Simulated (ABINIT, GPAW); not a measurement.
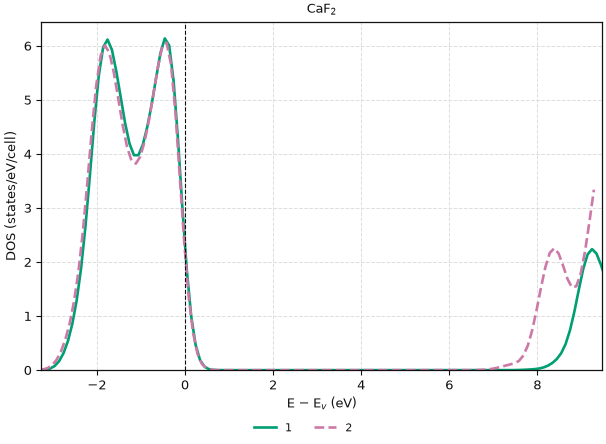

Total densities of states of fluorite-type CaF2, space group Fm-3m (No. 225), 3 atoms in the primitive cell (cubic a = 5.462 Å), by two methods on the same cell. The DOS curves are built from the levels of the k mesh with Gaussians 0.55 eV wide, which also blur the band edges; ripples of that width can come from the mesh. Each is counted from its own valence-band top.

Question: Which curve is which? The methods: LDA (ABINIT), r2SCAN (GPAW).

Answer: 1 is r2SCAN (GPAW); 2 is LDA (ABINIT). r2SCAN (GPAW) gives a gap of 7.95 eV and LDA (ABINIT) gives a gap of 6.95 eV.

Settings. r2SCAN (GPAW): GPAW PAW data sets (gpaw-data 1.2.1), no spin polarisation, no spin-orbit coupling, 7×7×7 k mesh, 800 eV cutoff, Fermi-Dirac smearing of 0.05 eV (GPAW). LDA (ABINIT): PseudoDojo NC SR LDA v0.4.1 standard, no spin polarisation, no spin-orbit coupling, 8×8×8 k mesh, 1143 eV cutoff, Fermi-Dirac smearing of 0.05 eV (ABINIT 10.8.3 (patched build)).

Gaps are the smallest over all k points computed. The two runs differ in program as well. The cell is at −7 GPa in LDA (ABINIT) and −2 GPa in r2SCAN (GPAW). LDA, GGA and most meta-GGA functionals understate gaps. r2SCAN (GPAW): the PAW data sets were made with another functional.

Wall times with 3 atoms in the input: r2SCAN band structure in GPAW, 3.9 min, on one thread of Arm Neoverse V2. The hosts were shared, so the times are rough.
